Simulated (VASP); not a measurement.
System: SrOsO3.

```yaml
crystal:
  lattice:
    - [4.09610, 0.00000, 0.00000]
    - [0.00000, 4.09610, 0.00000]
    - [0.00000, 0.00000, 4.09610]
  atoms:
    - { symbol: Sr, position: [0.00000, 0.00000, 0.00000] }
    - { symbol: Os, position: [0.50000, 0.50000, 0.50000] }
    - { symbol: O, position: [0.50000, 0.50000, 0.00000] }
    - { symbol: O, position: [0.50000, 0.00000, 0.50000] }
    - { symbol: O, position: [0.00000, 0.50000, 0.50000] }
```

Space group Pm-3m; a structure from a database of computed crystals, not necessarily the ambient phase; computed pressure about −13 GPa in this cell.

Method: Kohn-Sham DFT of a periodic cell, PBE, VASP PAW PBE potentials, recommended in VASP.

Question: Predict the valence pseudo-density and electron localisation function between the atoms.

Answer: Os–O (2.05 Å): ρ is about 0.58 e/Å³ halfway; the ELF peaks at about 0.80 in the valence shell of O, 0.6 Å from its nucleus, and is about 0.25 at the midpoint (no shared electron pair shows on this line).
Sr–O (2.90 Å): ρ is about 0.11 e/Å³ halfway; the ELF is about 0.05 at the midpoint: a largely ionic contact.

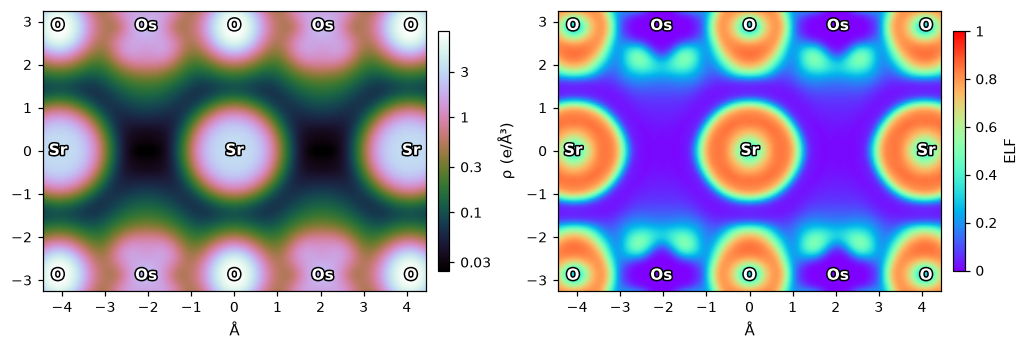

Computed valence pseudo-density and electron localisation function on the (101̄) plane of the conventional cell, in this order. 

The density is the valence pseudo-density of a PAW calculation; it isn't the true density close to the nuclei.

Time and hardware: the PBE single point behind this (5 atoms in its input) needed 25 s of wall time on one MPI rank of Intel Xeon 6975P-C (Granite Rapids). Launch command: `mpirun -np 1 vasp_std > vasp.out`. The host was shared, so the time is rough.
